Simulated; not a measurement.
SrO (space group P6_3/mmc, No. 194). Coordinates: the input geometry of an electronic-structure calculation (not necessarily at equilibrium).

```yaml
crystal:
  lattice:
    - [3.55329, 0.00000, 0.00000]
    - [-1.77664, 3.07724, 0.00000]
    - [0.00000, 0.00000, 6.21730]
  atoms:
    - { symbol: Sr, position: [0.33333, 0.66667, 0.25000] }
    - { symbol: Sr, position: [0.66667, 0.33333, 0.75000] }
    - { symbol: O, position: [0.00000, 0.00000, 0.00000] }
    - { symbol: O, position: [0.00000, 0.00000, 0.50000] }
```

Describe the stacking along c, with columns A (0, 0), B (1/3, 2/3), C (2/3, 1/3) of the hexagonal mesh.

O(A) – Sr(B) – O(A) – Sr(C) (four layers in 6.22 Å).

O layers alone: AA, a sequence in which some neighbouring layers lie directly above each other.

Sr: two trigonal-prismatic sites, counted in one hexagonal cell.

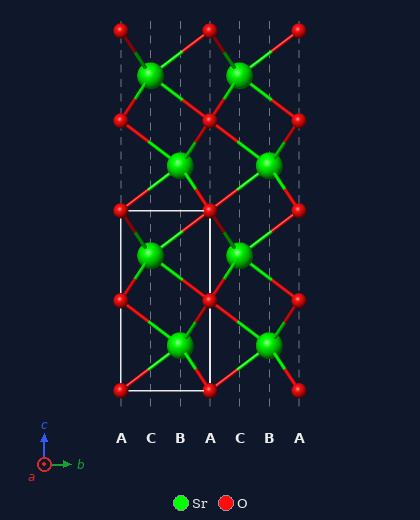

The picture looks along a close-packed row of the hexagonal mesh; c points upwards. The dashed lines mark the three columns A (0, 0), B (1/3, 2/3) and C (2/3, 1/3). The sequence starts with the first layer at or above the cell's origin.

Timing: the LDA single point behind this (4 atoms in its input) needed 2 s of wall time on one thread (processor not recorded). The program was a development build.
